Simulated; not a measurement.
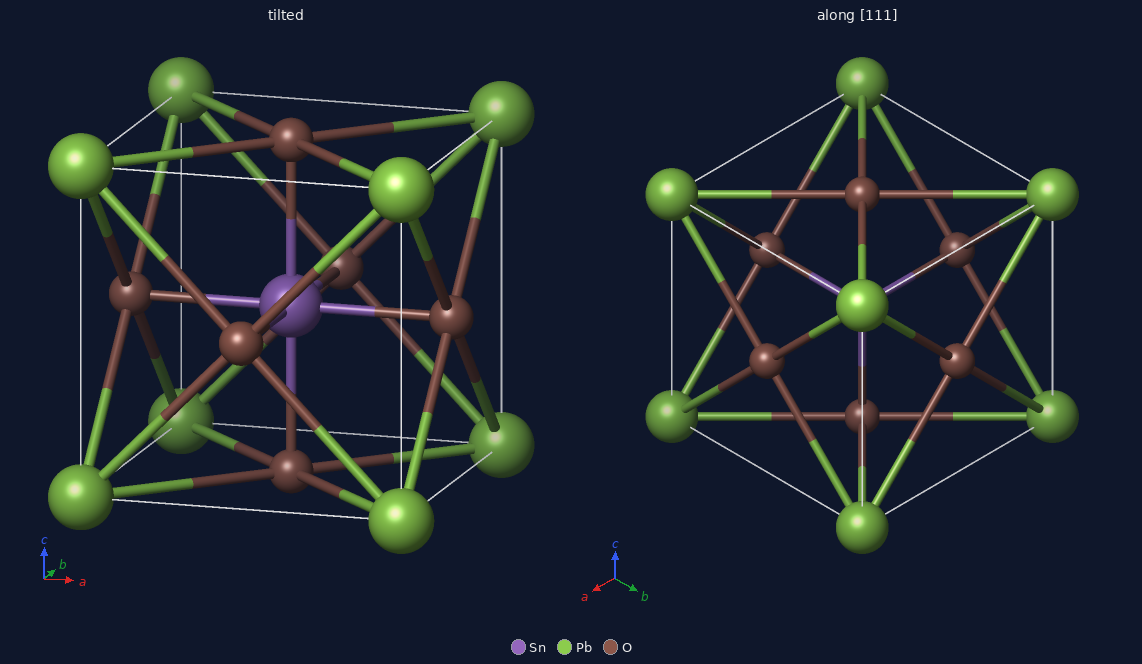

Structure drawing (ball-and-stick), viewed slightly off an axis and along [111]. Thin lines show the unit cell, with boundary atoms drawn in all their periodic places. Cell: a = 4.004 Å, b = 4.004 Å, c = 4.066 Å, α = 90.00°, β = 90.00°, γ = 90.00°.

In words:

The material is SnPbO₃. Strictly the space group is P4/mmm (No. 123, within 0.01 Å). It is a distorted form of a primitive cubic structure, space group Pm-3m (No. 221) within 0.25 Å: cubic perovskite. It has 5 atoms to the cell (1 Sn, 1 Pb, 3 O). About every Sn there are six O in an octahedral arrangement at about 2.0 Å. Pb is coordinated by twelve O in a cuboctahedral arrangement at about 2.8 Å. Each O atom is coordinated by four Pb and two Sn in a distorted octahedral arrangement (about 2.8 Å to Pb, 2.0 Å to Sn). The bonds build a three-dimensional framework.

Provenance: a structure listed in the Materials Project. The cell was then strained or its atoms displaced on purpose. It went into a calculation with the program.

At this level of theory the cell isn't at rest (compressed, at 13 GPa), so its distances can differ from those at equilibrium, the more so the softer the solid.

Timing: the PBE single point behind this (5 atoms in its input) needed 3.8 s on one thread (processor not recorded). Launch command: `dft run input.yaml --threads 1 --pin off --max-ram 1228MiB --backend cpu --events-out ev --progress --plain --runs-dir out`. The program was a development build.
